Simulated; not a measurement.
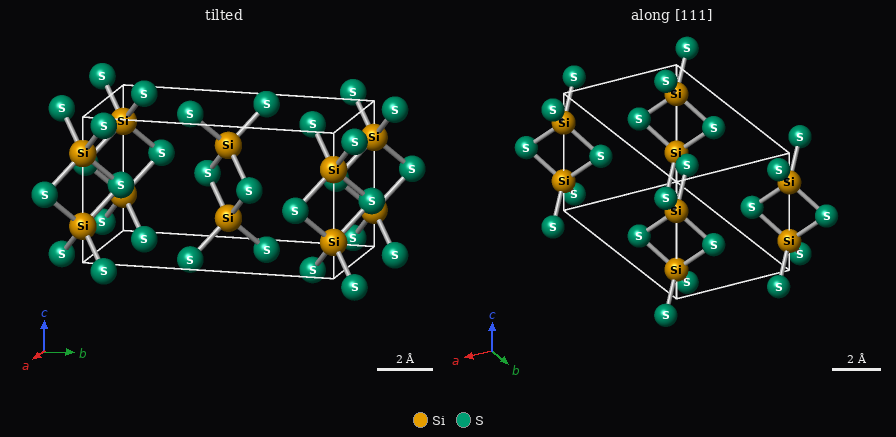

Drawn in the ball-and-stick manner and seen slightly off an axis and along [111]. The conventional unit cell is drawn as a box. Some atoms of the next cells are drawn as well. Cell: a = 5.487 Å, b = 9.636 Å, c = 5.523 Å, α = 90.00°, β = 90.00°, γ = 90.00°.

- The material is SiS2.
- The structure has Ibam (No. 72) symmetry and a body-centred orthorhombic lattice.
- The cell has 12 atoms, namely 4 Si, 8 S.
- The Si atoms are each bonded to four S in a distorted tetrahedral arrangement at about 2.1 Å. The coordination shell of S holds two Si in a bent arrangement at about 2.1 Å.
- The bonds build SiS2 chains along [001].

Its origin is a structure as deposited in the Crystallography Open Database. Earlier steps of the study may have refined or changed the cell and positions. It was run through an electronic-structure code as a DFT input.

Timing: the HSE06 single point behind this (6 atoms in its input) took 39 s on 4 threads of Intel Xeon 6975P-C (Granite Rapids), with a peak memory of 2.3 GiB. The host was shared with other jobs. The program was a development build.
